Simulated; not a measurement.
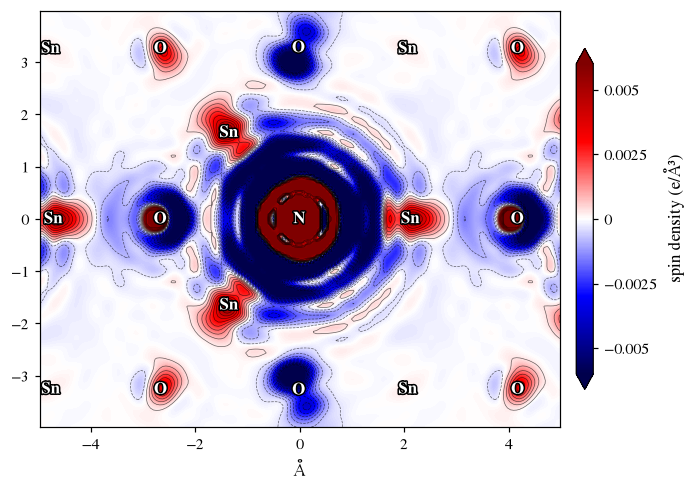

The picture shows: N on an oxygen site in SnO2 (48-site supercell, relaxed). Spin density (up less down): a map on a plane through the defect site (centre) and two of its neighbours; periodic copies of the defect may show near the edges.

Host space group Imma; k mesh 1×2×2, Gaussian smearing of 0.05 eV; spin-polarised. The host cell comes from a database of computed structures, not from a measurement. Periodic copies of the defect are only 6.8 Å apart, so its states may overlap. The defect started at one place with small seeded moments; other sites and spin states weren't tried.

These are results of DFT PBE, scalar-relativistic, plane waves, PAW, not measurements.

Core electrons are frozen (PAW), so the fields are smoothed inside the atomic spheres.

### How large is the moment, and where does it sit?

The supercell carries 1.0 μB.
The unpaired spin is localised: over 95 % of it stands above the even share that like atoms far from the site hold, and about 85 % lies on the four atoms within 2.2 Å of the site, out of 48. The largest shares are on the N atom at the site (85 %).
Shares are sums over atomic cells sized by the Bader volumes, so neighbours' cells catch the tails of the central atom's orbitals, and their own moments can be near zero or opposite.

Run times: 100 s (neutral defect) and 6.6 s (perfect supercell), on 4 threads of Intel(R) Xeon(R) 6975P-C (Granite Rapids), with other jobs on the host.
